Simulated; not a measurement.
## TiAl3: a changed input and its effect

System: TiAl3 (8 atoms in the cell).
Method of run 1: DFT LDA, scalar-relativistic, plane waves, PAW, PAW set soft_1, no spin polarisation.

The structure derives from a Materials Project entry. Text and figures count atoms from 1; the logs count them from 0 in places.

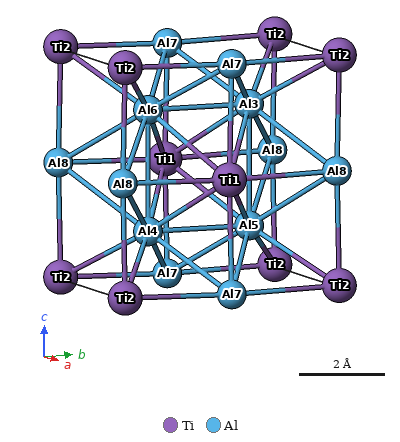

**Figure 1.** The input geometry (ball-and-stick view of the cell of the calculation, seen slightly off an axis; atoms are numbered from 1 in the order of the input). Near neighbours in the crystal (not all of them lie inside the picture): Ti has 12 Al at 2.73 to 2.80 Å; Al has 8 Al at 2.61 to 2.92 Å and 4 Ti at 2.73 to 2.80 Å.

### Input, run 1
```yaml
crystal:
  lattice:
    - [-3.9105245017, 0.0, 0.0]
    - [0.0, 3.9105245017, 3.9105245017]
    - [0.0, 3.9105245017, -3.9105245017]
  atoms:
    - { symbol: Ti, position: [0.0, 0.4933001315, 0.4933001315] }
    - { symbol: Ti, position: [0.0, 0.0066998685, 0.0066998685] }
    - { symbol: Al, position: [0.5, 0.7361911107, 0.7638088893] }
    - { symbol: Al, position: [0.5, 0.2638088893, 0.2361911107] }
    - { symbol: Al, position: [0.5, 0.7361911107, 0.2361911107] }
    - { symbol: Al, position: [0.5, 0.2638088893, 0.7638088893] }
    - { symbol: Al, position: [0.0, 0.5045113525, -0.0045113525] }
    - { symbol: Al, position: [0.0, -0.0045113525, 0.5045113525] }
basis:
  ecutwfc: 520.0
kpoints:
  mp_grid: { grid: [10, 8, 8] }
hamiltonian:
  xc: lda
  pseudopotentials: { kind: paw, paw: { folder: soft_1 } }
scf:
  occupations: { method: gaussian, width: 0.15 }
output:
  forces: true
  stress: true
  eigenvalues: true
```

Launched with:
```bash
dft run input.yaml --threads 4 --pin off --max-ram 8192MiB --backend cpu --events-out ev --progress --plain --runs-dir out
```

Hardware: 4 threads of Arm Neoverse N1, 98 GiB of memory available, shared host.

### Output, shortened to warnings, some set-up lines, iterations and results (run 1)
```
Warning: [file] the record states the generating functional pbe (its physics header spells it `PBE`), which answers neither for hamiltonian.xc's functional nor for the lda family's — results may be inconsistent (PPs are generated against a specific XC)
Warning: [file] the record states the generating functional pbe (its physics header spells it `PBE`), which answers neither for hamiltonian.xc's functional nor for the lda family's — results may be inconsistent (PPs are generated against a specific XC)
Basis set: ecut = 520 eV, 3203 PW (Γ)
Symmetry: 4 space group operations
k-points: 126 of 640 (time reversal used)
Initial density: superposition of atomic densities (chi_scale 0.1, normalization cell, long waves kept (reshape's long-wave potential 0.00 eV rms))
[...]
SCF iter   1: F=—  HF=-7981.686001 eV  |F-HF|=—  |Δ(HF+E_count)|=         —  Δρ=3.06e-2  dr2=1.70e0  ethr=3.10e-3  ⟨swp⟩=6.3  Hψ=16309  notcnv=0
SCF iter   2: F=—  HF=-7981.155237 eV  |F-HF|=—  |Δ(HF+E_count)|=   5.31e-1  Δρ=1.92e-2  dr2=7.36e-1  ethr=3.10e-3  ⟨swp⟩=2.0  Hψ=5171  notcnv=0  defer=67
SCF iter   3: F=—  HF=-7980.826263 eV  |F-HF|=—  |Δ(HF+E_count)|=   3.29e-1  Δρ=2.20e-3  dr2=4.44e-3  ethr=1.75e-3  ⟨swp⟩=2.1  Hψ=5644  notcnv=0  defer=181
SCF iter   4: F=—  HF=-7980.824125 eV  |F-HF|=—  |Δ(HF+E_count)|=   2.14e-3  Δρ=5.04e-4  dr2=2.39e-4  ethr=1.06e-5  ⟨swp⟩=2.5  Hψ=6173  notcnv=0  defer=183
SCF iter   5: F=—  HF=-7980.824037 eV  |F-HF|=—  |Δ(HF+E_count)|=   8.89e-5  Δρ=9.78e-5  dr2=1.52e-5  ethr=5.69e-7  ⟨swp⟩=2.1  Hψ=5119  notcnv=0  defer=183
SCF iter   6: F=—  HF=-7980.824025 eV  |F-HF|=—  |Δ(HF+E_count)|=   1.20e-5  Δρ=1.86e-5  dr2=4.53e-7  ethr=3.63e-8  ⟨swp⟩=2.1  Hψ=4546  notcnv=0  defer=185
SCF iter   7: F=-7980.824024 eV  HF=-7980.824024 eV  |F-HF|=4.40e-9  |Δ(HF+E_count)|=   6.66e-8  Δρ=2.66e-6  dr2=8.34e-9  ethr=2.38e-10  ⟨swp⟩=10.0  Hψ=15647  notcnv=0
SCF 1 converged in 7 iterations: F = -7980.824024 eV  dr2 = 8.34e-9
SCF converged after 7 iterations
Free energy (F): -7980.824024 eV
Harris-Foulkes:  -7980.824024 eV  (|F-HF|=4.40e-9)
Internal energy: -7980.773532 eV  (E = F + TS)
E sigma→0 (E₀):  -7980.798778 eV
Entropy (-TS):   -0.050492 eV (-6.312 meV/atom)
Fermi energy:    10.590693 eV
--- Per-component energies (eV) ---
  E_band       = -281.760078
  E_kinetic    = 710.964007
  E_local      = -2468.603890  (includes V_loc(G=0)·N_el)
  E_nonlocal   = 198.865926
  E_hartree    = 1063.300845
  E_xc         = -460.394473
  E_vxc        = -474.281089  (∫ρ·V_xc dr)
  E_paw        = -4661.880513  (= ΣΔE_a)
  E_vpaw       = -375.303249  (= ΣTr[D̂ρ^β])
  E_aug_tail   = -0.000046  (compensation charges beyond the density's cutoff)
  E_ewald      = -2364.011589
  E_core_change = 0.986201  (= ΣΔE_core)
  E_smearing   = -0.050492  (= −TS)
  E_closure    = -0.000000  (closes the sum)
  Σ components = -7980.824024   (vs F -7980.824024, Δ=0.00e0)
--- Forces (eV/Å), atoms counted from 1 ---
  atom   1  Ti     0.00000000     0.29231981    -0.02164779
  atom   2  Ti     0.00000000    -0.29231981    -0.02164779
  atom   3  Al     0.00000000     0.00000000     1.04206213
  atom   4  Al     0.00000000     0.00000000    -0.98374802
  atom   5  Al     0.00000000     1.01168238     0.01044105
  atom   6  Al     0.00000000    -1.01168238     0.01044105
  atom   7  Al     0.00000000     0.00000000    -0.12796862
  atom   8  Al     0.00000000     0.00000000     0.09207166
  max |Σ_I F_I| component: 3.67e-6 eV/Å
--- Stress (GPa, compression-positive) ---
        0.419569       0.000000       0.000000
        0.000000       1.380013       0.000000
        0.000000       0.000000       1.121080
  P = ⅓ Tr σ = 0.9736 GPa (9.736 kbar)
```

The input of run 2 differs as follows (lines with − go, lines with + come):
```diff
-    - { symbol: Al, position: [0.5, 0.7361911107, 0.7638088893] }
-    - { symbol: Al, position: [0.5, 0.2638088893, 0.2361911107] }
-    - { symbol: Al, position: [0.5, 0.7361911107, 0.2361911107] }
-    - { symbol: Al, position: [0.5, 0.2638088893, 0.7638088893] }
+    - { symbol: Al, position: [0.5, 0.75, 0.75] }
+    - { symbol: Al, position: [0.5, 0.25, 0.25] }
+    - { symbol: Al, position: [0.5, 0.75, 0.25] }
+    - { symbol: Al, position: [0.5, 0.25, 0.75] }
+  write_density: true
+  write_potential: true
+  elf: true
+  volumetric_format: npy
```

Predict how the results change.

With the same functional and potentials, run 2 lies 27.1 meV per atom lower. The pressure goes from 0.97 to 0.12 GPa. The largest force goes from 1.042 to 0.289 eV/Å. The number of SCF iterations is the same.

### Output, shortened to warnings, some set-up lines, iterations and results (run 2)
```
Warning: [file] the record states the generating functional pbe (its physics header spells it `PBE`), which answers neither for hamiltonian.xc's functional nor for the lda family's — results may be inconsistent (PPs are generated against a specific XC)
Warning: [file] the record states the generating functional pbe (its physics header spells it `PBE`), which answers neither for hamiltonian.xc's functional nor for the lda family's — results may be inconsistent (PPs are generated against a specific XC)
Basis set: ecut = 520 eV, 3203 PW (Γ)
Symmetry: 8 space group operations
k-points: 126 of 640
Initial density: superposition of atomic densities (chi_scale 0.1, normalization cell, long waves kept (reshape's long-wave potential 0.00 eV rms))
[...]
SCF iter   1: F=—  HF=-7981.810451 eV  |F-HF|=—  |Δ(HF+E_count)|=         —  Δρ=2.96e-2  dr2=1.37e0  ethr=3.10e-3  ⟨swp⟩=6.4  Hψ=16134  notcnv=0
SCF iter   2: F=—  HF=-7981.338948 eV  |F-HF|=—  |Δ(HF+E_count)|=   4.72e-1  Δρ=1.87e-2  dr2=5.96e-1  ethr=3.10e-3  ⟨swp⟩=2.0  Hψ=5014  notcnv=0  defer=3
SCF iter   3: F=—  HF=-7981.043071 eV  |F-HF|=—  |Δ(HF+E_count)|=   2.96e-1  Δρ=2.17e-3  dr2=4.02e-3  ethr=1.42e-3  ⟨swp⟩=2.1  Hψ=5807  notcnv=0  defer=92
SCF iter   4: F=—  HF=-7981.041032 eV  |F-HF|=—  |Δ(HF+E_count)|=   2.04e-3  Δρ=4.01e-4  dr2=1.41e-4  ethr=9.57e-6  ⟨swp⟩=2.7  Hψ=5589  notcnv=0  defer=112
SCF iter   5: F=—  HF=-7981.040972 eV  |F-HF|=—  |Δ(HF+E_count)|=   6.08e-5  Δρ=7.57e-5  dr2=9.94e-6  ethr=3.36e-7  ⟨swp⟩=2.1  Hψ=5342  notcnv=0  defer=112
SCF iter   6: F=—  HF=-7981.040966 eV  |F-HF|=—  |Δ(HF+E_count)|=   5.47e-6  Δρ=1.74e-5  dr2=3.79e-7  ethr=2.37e-8  ⟨swp⟩=2.1  Hψ=4595  notcnv=0  defer=170
SCF iter   7: F=-7981.040966 eV  HF=-7981.040966 eV  |F-HF|=3.60e-9  |Δ(HF+E_count)|=   6.15e-8  Δρ=2.19e-6  dr2=5.45e-9  ethr=2.38e-10  ⟨swp⟩=12.4  Hψ=22145  notcnv=0
SCF 1 converged in 7 iterations: F = -7981.040966 eV  dr2 = 5.45e-9
SCF converged after 7 iterations
Free energy (F): -7981.040966 eV
Harris-Foulkes:  -7981.040966 eV  (|F-HF|=3.60e-9)
Internal energy: -7980.991420 eV  (E = F + TS)
E sigma→0 (E₀):  -7981.016193 eV
Entropy (-TS):   -0.049546 eV (-6.193 meV/atom)
Fermi energy:    10.623033 eV
--- Per-component energies (eV) ---
  E_band       = -281.154607
  E_kinetic    = 710.478655
  E_local      = -2466.821666  (includes V_loc(G=0)·N_el)
  E_nonlocal   = 198.534724
  E_hartree    = 1062.979072
  E_xc         = -460.207034
  E_vxc        = -474.073235  (∫ρ·V_xc dr)
  E_paw        = -4661.756872  (= ΣΔE_a)
  E_vpaw       = -375.228014  (= ΣTr[D̂ρ^β])
  E_aug_tail   = -0.000047  (compensation charges beyond the density's cutoff)
  E_ewald      = -2365.184454
  E_core_change = 0.986201  (= ΣΔE_core)
  E_smearing   = -0.049546  (= −TS)
  E_closure    = -0.000000  (closes the sum)
  Σ components = -7981.040966   (vs F -7981.040966, Δ=0.00e0)
--- Forces (eV/Å), atoms counted from 1 ---
  atom   1  Ti     0.00000000     0.28914349     0.00000000
  atom   2  Ti     0.00000000    -0.28914349     0.00000000
  atom   3  Al    -0.00000000     0.00000000     0.00000000
  atom   4  Al    -0.00000000     0.00000000     0.00000000
  atom   5  Al    -0.00000000     0.00000000     0.00000000
  atom   6  Al     0.00000000     0.00000000     0.00000000
  atom   7  Al     0.00000000     0.00000000    -0.10765244
  atom   8  Al     0.00000000     0.00000000     0.10765244
  max |Σ_I F_I| component: 5.55e-17 eV/Å
--- Stress (GPa, compression-positive) ---
       -0.022321       0.000000       0.000000
        0.000000       0.326089       0.000000
        0.000000       0.000000       0.054125
  P = ⅓ Tr σ = 0.1193 GPa (1.193 kbar)
```

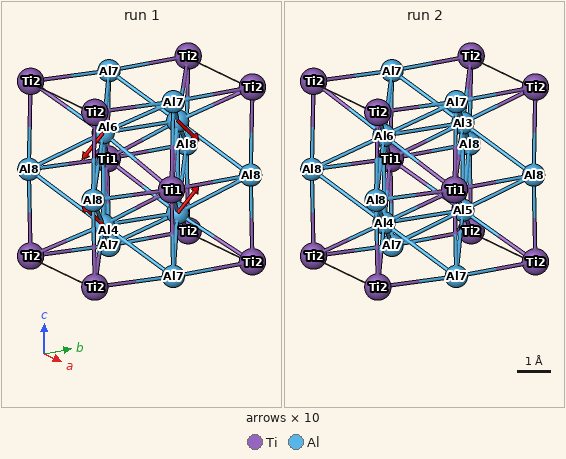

**Figure 2.** The two input geometries at one scale (ball-and-stick view of the cell of the calculation, seen at an oblique angle). The red arrows on the first give the shifts of the atoms relative to the cell, magnified 10 times. The largest moves, 0.11 Å, are those of Al3, Al4, Al5 and Al6. Ti stays in place. The cell doesn't change. Among the contacts that change: Al3–Al5 2.918 → 2.765 Å, Al4–Al8 2.868 → 2.790 Å, Al5–Al8 2.843 → 2.765 Å, Al3–Al8 2.817 → 2.740 Å.

### The two runs side by side

```tsv
quantity	run 1	run 2
outcome	converged	converged
free energy per atom (eV)	−997.6030	−997.6301
energy per atom, smearing taken to zero (eV)	−997.5998	−997.6270
gap on the mesh (eV)	0.00	0.00
pressure (GPa)	0.97	0.12
largest force (eV/Å)	1.042	0.289
SCF iterations	7	7
irreducible k-points	126	126
plane waves at Γ	3203	3203
wall time (shared host)	26 s	23 s
```

For both runs: Warnings: the PAW datasets were made with another functional.
